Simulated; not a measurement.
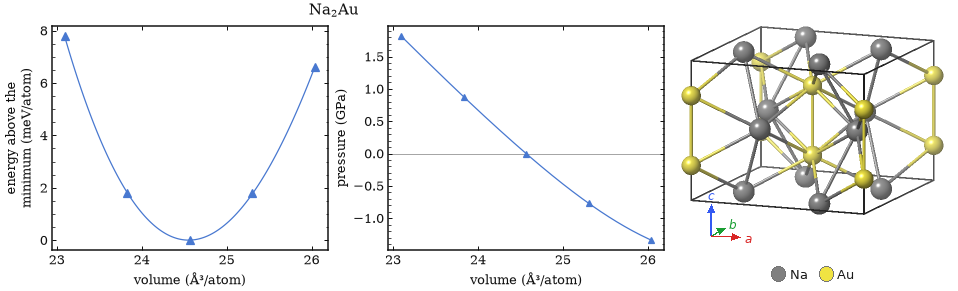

The figure shows the energy above the minimum and pressure against volume for Na₂Au, space group I4/mcm (No. 140). The conventional cell is drawn beside the plot.

Structure:
```
CELL_PARAMETERS angstrom
-3.64062 3.64062 2.78026
3.64062 -3.64062 2.78026
3.64062 3.64062 -2.78026
ATOMIC_POSITIONS crystal
Na 0.67220 0.17220 0.84440
Na 0.17220 0.32780 0.50000
Na 0.32780 0.82780 0.15560
Na 0.82780 0.67220 0.50000
Au 0.25000 0.25000 0.00000
Au 0.75000 0.75000 0.00000
```

Calculation: third-order Birch-Murnaghan fit to density functional energies at scaled volumes of the given relaxed cell, shape and atoms relaxed at each volume (as far as symmetry leaves them free); energies count from the fitted minimum; plane waves with PAW datasets, Γ-centred k mesh. Level: PBEsol, no spin polarisation.

wave cutoff 420 eV; k mesh 8×8×8; occupations Gaussian; smearing width 0.1 eV.

### What equilibrium volume and bulk modulus follow from the curve?

A third-order Birch–Murnaghan fit gives V0 = 24.55 Å³/atom, B0 = 26 GPa and B′ = 3.9.

### What does the pressure do across the range?

It falls from 1.82 GPa at volume 23.093 Å³/atom to −1.34 GPa at 26.041 Å³/atom, and changes sign near 24.57 Å³/atom.

The computed values:

```
volume (Å³/atom)  energy above the minimum (meV/atom)  pressure (GPa)
          23.093                                  7.8            1.82
          23.830                                  1.8            0.88
          24.567                                  0.0            0.00
          25.304                                  1.8           -0.77
          26.041                                  6.6           -1.34
```

Wall-clock times with 6 atoms in the input, where recorded: PBEsol fixed-volume relaxation (4 runs), 59 to 84 s each; PBEsol cell relaxation, 1.7 min. They ran on one thread of Arm Neoverse V1. Launch command: `dft run input.yaml --threads 1 --pin off --max-ram 2560MiB --backend cpu --events-out ev --progress --plain --runs-dir out`. The times give a sense of scale, and aren't a controlled comparison. The hosts were shared, so the times are rough. The program was a development build.
